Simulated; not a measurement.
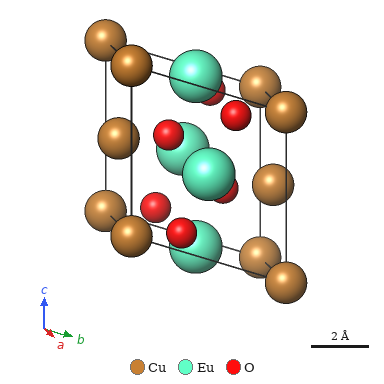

View slightly off an axis, drawn as a spheres-only model. The outline marks the cell (the run's own, in a reduced setting).

```
CELL_PARAMETERS angstrom
-3.58410 0.00000 0.00000
0.00000 2.06928 -5.61805
0.00000 -6.20783 0.00000
ATOMIC_POSITIONS crystal
Cu 0.00000 0.00000 0.00000
Cu 0.50000 0.00000 0.50000
Eu 0.50000 0.50000 0.00000
Eu 0.00000 0.50000 0.50000
O 0.00000 0.67600 0.89200
O 0.50000 0.67600 0.39200
O 0.50000 0.32400 0.60800
O 0.00000 0.32400 0.10800
```

All computed values are from DFT, PAW plane waves, PBE+U. Settings: E_cut = 420 eV, k-points about 0.36 Å⁻¹ apart, Fermi-Dirac smearing of 0.1 eV, U_eff = 5.51 eV on Cu d, U_eff = 4.92 eV on Eu f, collinear spins. The state is antiferromagnetic.

What are the atomic charges by Bader's partition?

Answer. Eu +2.04 e; Cu +0.47 e; O -1.26 e.

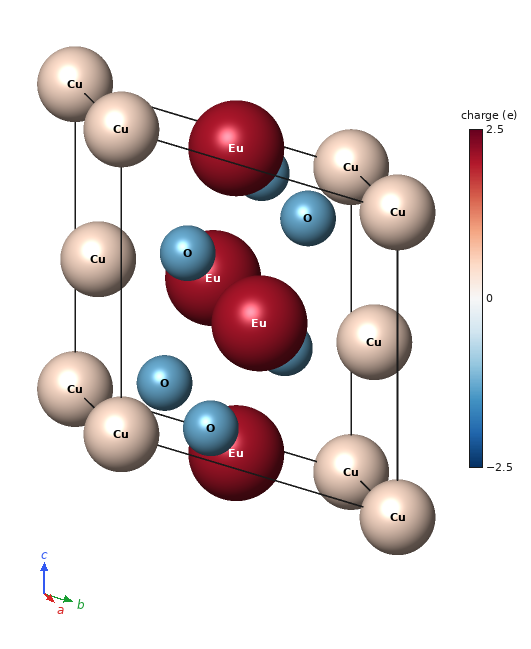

The atoms coloured by those charges.

Note that this is a structure as deposited in the Crystallography Open Database, scaled to 96.2 % of the listed volume, and that it hasn't been relaxed. An electronic-structure calculation with the program was run on it.

At this level of theory the cell isn't at rest (compressed, at 9 GPa), so its distances can differ from those at equilibrium, the more so the softer the solid, and its magnetic state may change on relaxation.

Run time: the run behind this (8 atoms in its input) took 2 min of wall time on one thread (processor not recorded). The program was a development build.
